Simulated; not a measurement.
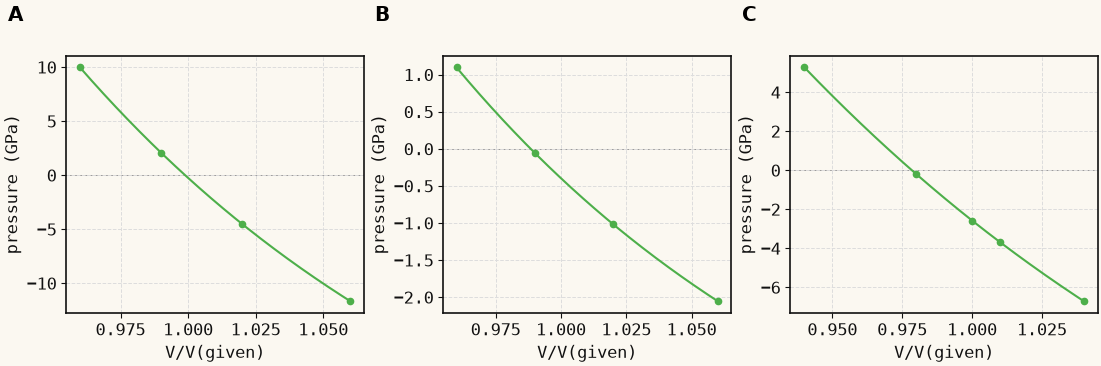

Each panel shows the pressure against V/V(given) for one of these solids: CdI₂, P-3m1 (No. 164), 35.7 Å³/atom; ScPt₃, Pm-3m (No. 221), 15.5 Å³/atom; ZrH, P4_2/mmc (No. 131), 13.0 Å³/atom.

Calculation: periodic Kohn-Sham DFT of a crystal at fixed atoms, scaled to the stated factor times the given cell; pressure positive in compression, energy less spherical unpolarised free atoms. Level: PBEsol.

### Match the panels to the solids.

A is ScPt₃ (pressure from −11.7 GPa to 10.0 GPa); B is CdI₂ (pressure from −2.054 GPa to 1.097 GPa); C is ZrH (pressure from −6.7 GPa to 5.3 GPa).

For CdI₂, limits of the calculation: field gradient without spin-orbit coupling on heavy atoms; no spin-orbit coupling on heavy atoms; the atomic fractions, and in a volume scan the shape, are frozen while scaling, which makes layered, chain and framework solids too stiff.

For ScPt₃, limits of the calculation: field gradient without spin-orbit coupling on heavy atoms; no gap: field gradients move with the k mesh; no spin-orbit coupling on heavy atoms.

For ZrH, limits of the calculation: PAW files made with PBE; no gap: field gradients move with the k mesh; the atomic fractions, and in a volume scan the shape, are frozen while scaling, which makes layered, chain and framework solids too stiff.

Run times: 13 timed runs behind this (inputs of 3 to 4 atoms) needed 5.3 to 53 s of wall time each (median 15 s), on one thread of Arm Neoverse V1 or Intel Xeon Platinum 8259CL (Skylake/Cascade Lake). Launch command: `dft run input.yaml --threads 1 --pin off --max-ram 4096MiB --backend cpu --events-out ev --progress --plain --runs-dir out`. The hosts were shared, so the times are rough. The program was a development build.
